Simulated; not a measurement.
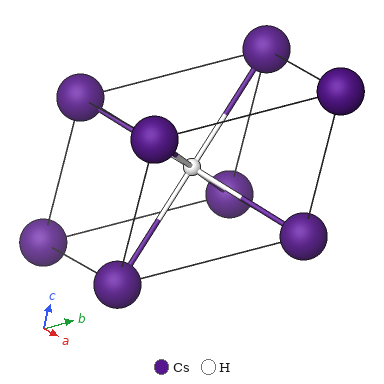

System: CsH, space group Fm-3m (No. 225). The picture shows the cell.

Structure:
```xyz
2
Lattice="0.0000 3.1880 3.1880 3.1880 0.0000 3.1880 3.1880 3.1880 0.0000" Properties=species:S:1:pos:R:3 pbc="T T T"
Cs    0.0000    0.0000    0.0000
H     3.1880    3.1880    3.1880
```

How it was computed, with an electronic-structure code: biaxial strain in the xy plane and strain along z of a crystal, fractional coordinates fixed, by plane-wave density functional theory with PAW datasets, free energies less that of the undisturbed cell. Level: LDA, no spin polarisation.

wave cutoff 420 eV; k mesh 8×8×8; occupations Gaussian; smearing width 0.05 eV; k shift (0, 0, 0) (mesh steps); start as given.

What does the calculation give for the map of the energy change over strain zz and strain xx = yy? The grid: strain zz −0.08, −0.04, 0, 0.04, 0.08 ; strain xx = yy −0.08, −0.04, 0, 0.04, 0.08.

At the origin a neighbouring grid point lies 18 meV/atom lower, so the given structure isn't at the minimum of this landscape. The energy change is least, −18 meV/atom, at strain zz of −0.04 and strain xx = yy of −0.04, and largest, 97 meV/atom, at strain zz of 0.08 and strain xx = yy of 0.08. Near the origin the softest direction lies along strain zz, turned by about 10° so that strain xx = yy takes the opposite sign; the curvature across the valley is 2.4 times that along it.

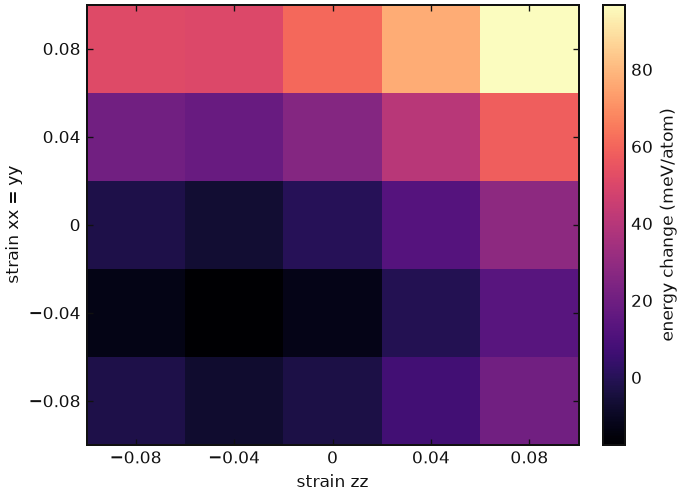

Keep in mind: reference crystal is not relaxed.

Time and hardware: 25 of the runs behind this (LDA single point; inputs of 2 atoms) took 0.78 to 2.2 s of wall time each (median 1.5 s), on one thread of Arm Neoverse V1 or virtual AMD Turin (Zen 5). Launch command: `dft run input.yaml --threads 1 --pin off --max-ram 2560MiB --backend cpu --events-out ev --progress --plain --runs-dir out`. The hosts were shared with other jobs. The program was a development build.
